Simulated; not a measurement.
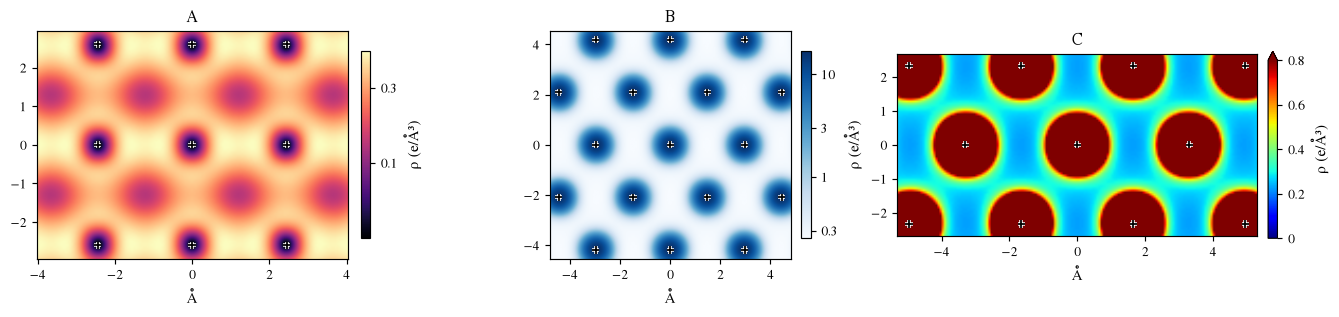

The valence charge density (pseudo) of 3 systems, each on a plane through atoms (crosses mark nuclei in the plane).

These are results of Kohn-Sham DFT of a periodic cell, r2SCAN, built-in PAW, not measurements.

System 1: V, the (011) plane of the conventional cell. Space group Im-3m; computed pressure about 4 GPa in this cell; spin-polarised.

```
V
1.0
     2.96687    0.00000    0.00000
     0.00000    2.96687    0.00000
     0.00000    0.00000    2.96687
V
2
Direct
  0.00000 0.00000 0.00000
  0.50000 0.50000 0.50000
```

System 2: Ta, the (011̄) plane of the conventional cell. Space group Im-3m.

System 3: Si, the (11̄0) plane of the conventional cell. Space group P6/mmm; a cell that goes back to a database of computed crystals (as listed there, or changed since), not necessarily the ambient phase; computed pressure about 5 GPa in this cell.

```yaml
crystal:
  lattice:
    - [2.60295, 0.00000, 0.00000]
    - [-1.30148, 2.25422, 0.00000]
    - [0.00000, 0.00000, 2.44980]
  atoms:
    - { symbol: Si, position: [0.00000, 0.00000, 0.00000] }
```

**Which map belongs to which system?**

Panel A is system 3, Si: the plane holds Si. Si–Si (2.45 Å): the density is about 0.49 e/Å³ at the midpoint. Panel B is system 1, V: the plane holds V. V–V (2.57 Å): the density is about 0.3 e/Å³ at the midpoint. Panel C is system 2, Ta: the plane holds Ta. Ta–Ta (2.86 Å): the density is about 0.3 e/Å³ at the midpoint.

Timing: 3 timed runs behind this (r2SCAN single point) took 2 to 7.9 s of wall time each, on 1 to 2 threads of Intel Xeon at 2.3 GHz or Intel Xeon at 2.5 GHz (Skylake/Cascade Lake). Launch command of the longest: `dft run input.yaml --threads 2 --pin off --max-ram 5632MiB --backend cpu --events-out ev --progress --plain --runs-dir out`. The hosts were shared, so the times are rough. The program was a development build.
